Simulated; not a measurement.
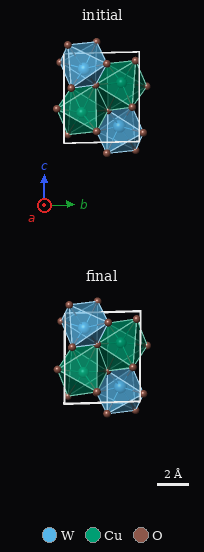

The structure of crystalline CuWO$_{4}$ (set up in P-1) before (top) and after (bottom) a relaxation, at one scale.

Style: polyhedral. Shown: the cell of the calculation, along the a axis.

The run lets cell and atoms move.

All numbers below come from Kohn-Sham DFT of a periodic cell, r2SCAN, built-in PAW.

Input file:
```yaml
crystal:
  lattice:
    - [4.6964, 0.0, 0.0]
    - [0.2074845662, 4.8691813598, 0.0]
    - [0.7315390857, 0.1347758051, 5.7810405412]
  atoms:
    - { symbol: W, position: [0.9834, 0.267, 0.8255] }
    - { symbol: W, position: [0.0166, 0.733, 0.1745] }
    - { symbol: Cu, position: [0.5038, 0.2362, 0.3379] }
    - { symbol: Cu, position: [0.4962, 0.7638, 0.6621] }
    - { symbol: O, position: [0.2155, 0.0512, 0.0964] }
    - { symbol: O, position: [0.7845, 0.9488, 0.9036] }
    - { symbol: O, position: [0.2707, 0.0956, 0.6141] }
    - { symbol: O, position: [0.7293, 0.9044, 0.3859] }
    - { symbol: O, position: [0.7757, 0.4324, 0.1231] }
    - { symbol: O, position: [0.2243, 0.5676, 0.8769] }
    - { symbol: O, position: [0.7519, 0.4171, 0.6444] }
    - { symbol: O, position: [0.2481, 0.5829, 0.3556] }
hamiltonian:
  xc: r2scan
  pseudopotentials: { kind: paw }
kpoints:
  mp_grid: { grid: [6, 6, 5] }
scf:
  occupations: { method: fermi_dirac, width: 0.05 }
output:
  forces: true
  stress: true
  eigenvalues: true
relax:
  f_tol: 0.01
  max_steps: 40
  cell: { stress_tol: 0.05 }
```

Command:
```bash
dft run input.yaml --threads 4 --pin off --max-ram 11264MiB --backend cpu --events-out ev --progress --plain --runs-dir out
```

### Summarise the run.

The largest moves relative to the cell, 0.085 Å, are those of Cu atoms. Largest moves by element: Cu 0.085 Å, W 0.066 Å, O 0.062 Å. Cell: a 4.696 → 4.708 Å (+0.3 %), b 4.874 → 4.878 Å (+0.1 %), c 5.829 → 5.893 Å (+1.1 %), α 88.4° → 87.5°, β 82.8° → 81.7°, γ 87.6° → 86.6°. Volume +1.1 %. Some distances before and after: Cu–O 2.298 → 2.435 Å, W–W 3.113 → 3.242 Å, Cu–O 2.028 → 1.909 Å, W–W 3.268 → 3.151 Å. Among the angles between lasting bonds that change: O–W–O 102.6° → 98.2°, W–O–Cu 133.3° → 137.7°, W–O–W 102.5° → 106.8°. The space group stays P-1 (No. 2). The energy falls by 30.9 meV per atom in 8 accepted moves (9 points after the start). Largest force component: 3.1 eV/Å at the start, 0.0068 eV/Å at the end. Pressure: 0.22 GPa at the start and 0.01 GPa at the end. At 1 point the geometry stayed and the basis and grid were re-selected for the new cell (energy shift of 0.1 meV per atom at most each time). Cost: 8.5 min on 4 threads of Intel(R) Xeon(R) Processor @ 2.50GHz (Skylake/Cascade Lake), on a shared host, peak memory 1.3 GiB.
